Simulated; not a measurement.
Convergence test: the plane-wave cutoff (density cutoff scaled with it) is varied and all else is held.
System: ZnSnSb$_{2}$ (P-4m2, 4 atoms in the cell).
Method: DFT PBEsol, scalar-relativistic, plane waves, PAW; 10×10×8 k-mesh, Gaussian smearing of 0.1 eV.
ΔE is the free energy less its value at the largest setting, 500 eV.
Dashed lines or grey bands mark the tolerance: 1 meV/atom and 0.005 eV/Å.
Values: 250 eV, 300 eV, 350 eV, 420 eV and 500 eV.

Q: How do the results converge (to 1 meV/atom and 0.005 eV/Å)?

A: The free energy at the last setting but one, 420 eV, is still more than 1 meV/atom from the largest setting's value, so the scan doesn't show it converged. It is off by 1000 meV/atom at 250 eV, 5.8 meV/atom at 350 eV and 1.3 meV/atom at 420 eV (always above it). The largest force is within 0.005 eV/Å of the largest setting's value from 350 eV on. It is 0.216 eV/Å at 250 eV, 0.057 eV/Å at 300 eV and 0.077 eV/Å at 500 eV. The smaller bases give higher energies, which fall towards the limit as the basis grows.

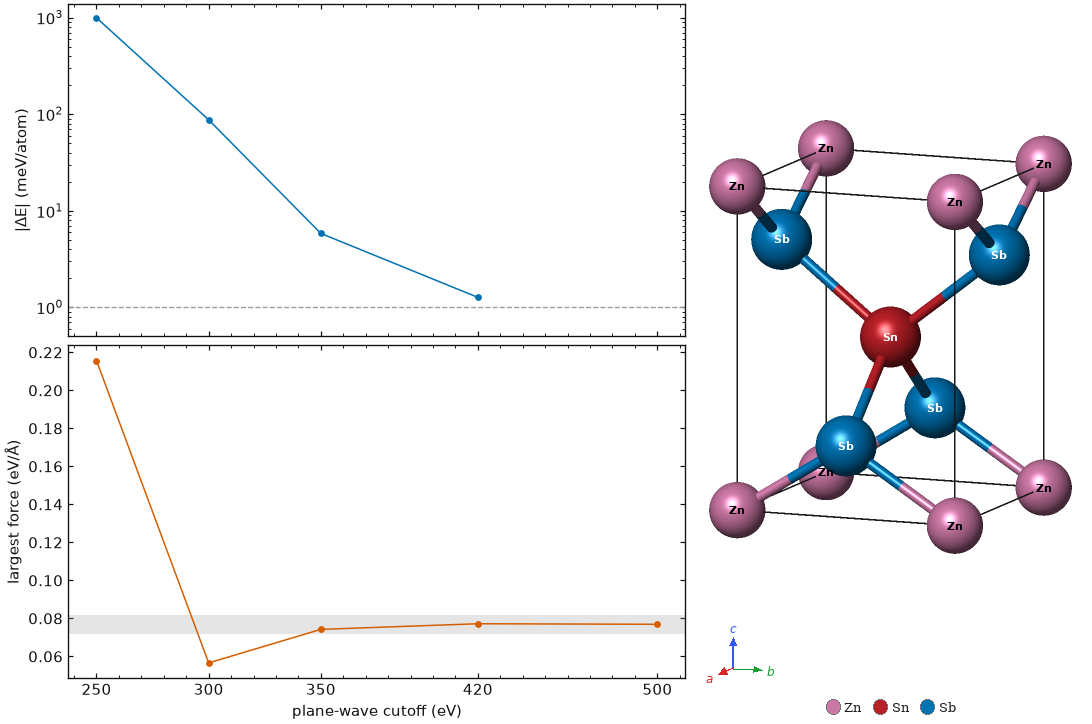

Beside the plot: the structure in its conventional cell.

Run times: 5 timed runs behind this (PBEsol single point; inputs of 4 atoms) needed 8.7 to 26 s of wall time each (median 15 s), on 2 threads (processor not recorded). The program was a development build.
